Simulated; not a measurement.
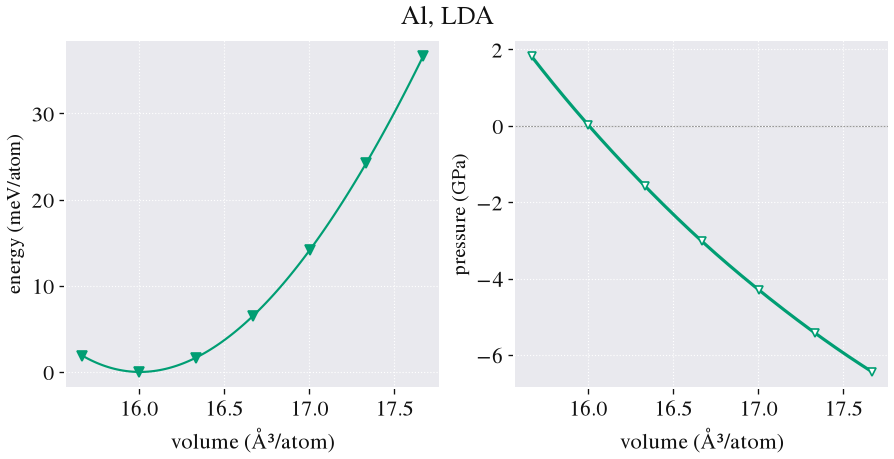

Method: plane-wave DFT, no spin polarisation; energies at scaled volumes of the given cell, shape and fractions fixed, counted from the fit's minimum, third-order Birch-Murnaghan fit. Level: LDA.

k mesh 11×11×6; occupations Fermi–Dirac; smearing width 0.05 eV; potentials built-in PAW; wave cutoff 420 eV; density cutoff 1680 eV.

Cell as given: a = 2.812 Å, b = 2.812 Å, c = 4.867 Å, α = 90.00°, β = 90.00°, γ = 120.00°; 2 atoms.

**Figure.** Energy and pressure against volume for Al, space group P6_3/mmc (No. 194).

A third-order Birch–Murnaghan fit gives V0 = 16.01 Å³/atom, B0 = 81.6 GPa and B′ = 4.5. The energy is 1.89 meV/atom at volume 15.67 Å³/atom and 36.61 meV/atom at 17.67 Å³/atom; the lowest computed point is at volume 16.00 Å³/atom (0.01 meV/atom). The pressure falls from 1.82 GPa at volume 15.67 Å³/atom to −6.44 GPa at 17.67 Å³/atom, and changes sign near 16.01 Å³/atom.

Note: the atomic fractions, and in a volume scan the shape, are frozen while scaling, which makes layered, chain and framework solids too stiff.

Run time: a run of the LDA equation of state behind this (2 atoms in its input) took 10 s of wall time on one thread of Intel Xeon at 2.3 GHz. The host was shared, so the time is rough. The program was a development build.
